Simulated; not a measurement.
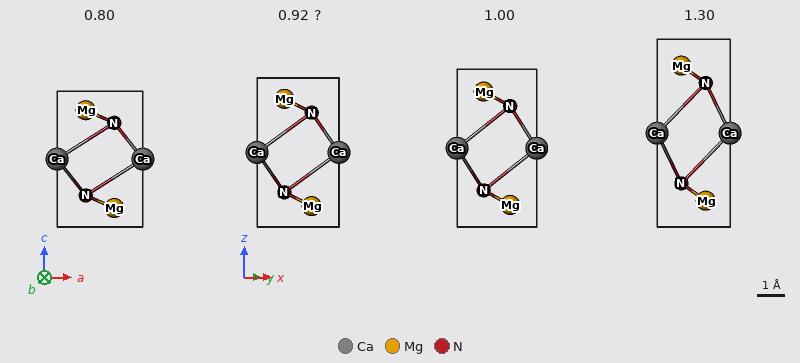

A crystal of CaMg2N2 (P-3m1): the ratio of the cell's length along z to its lengths across, counted as 1 for the reference, is changed at fixed volume (a c/a path), with the atoms kept at their fractional coordinates. x, y and z are the Cartesian axes of the input. The picture is a ball-and-stick view of the cell of the calculation, seen along the b axis.

The calculation used an electronic-structure code, DFT PBEsol, scalar-relativistic, plane waves, PAW. (plane-wave cutoff 420 eV; k-point mesh 12 × 12 × 6; occupations gaussian; smearing width 0.05 eV; no spin polarisation). Energies (free energies at the smearing named) are counted from the cell as listed in its source, which wasn't relaxed.

| axial ratio over its reference value | energy change (meV/atom) |
| --- | --- |
| 0.80 | 186.5 |
| 0.85 | 99.6 |
| 0.92 | ? |
| 0.96 | 6.6 |
| 1.00 | 0.0 |
| 1.05 | 9.2 |
| 1.10 | 36.2 |
| 1.20 | 138.4 |
| 1.30 | 297.0 |

Estimate the missing energy from the other rows, and compare with the calculation.

Answer. A straight line between the two neighbours gives 40.4 meV/atom. A cubic through the four nearest rows (0.80, 0.85, 0.96, 1.00) gives, with Lagrange weights, (−0.1400)(186.5) + (0.4655)(99.6) + (0.9545)(6.6) + (−0.2800)(0.0) = 26.6 meV/atom. The calculation gives 26.9 meV/atom, so the cubic is 0.3 meV/atom too low and the straight line 13.5 meV/atom too high, as the curve bends upwards here.

The whole profile:

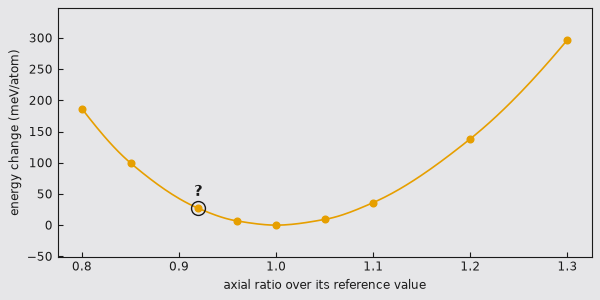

Run times: 9 of the runs behind this (PBEsol single point; inputs of 5 atoms) took 2.8 to 4 s of wall time each (median 3 s), on one thread (processor not recorded). The program was a development build.
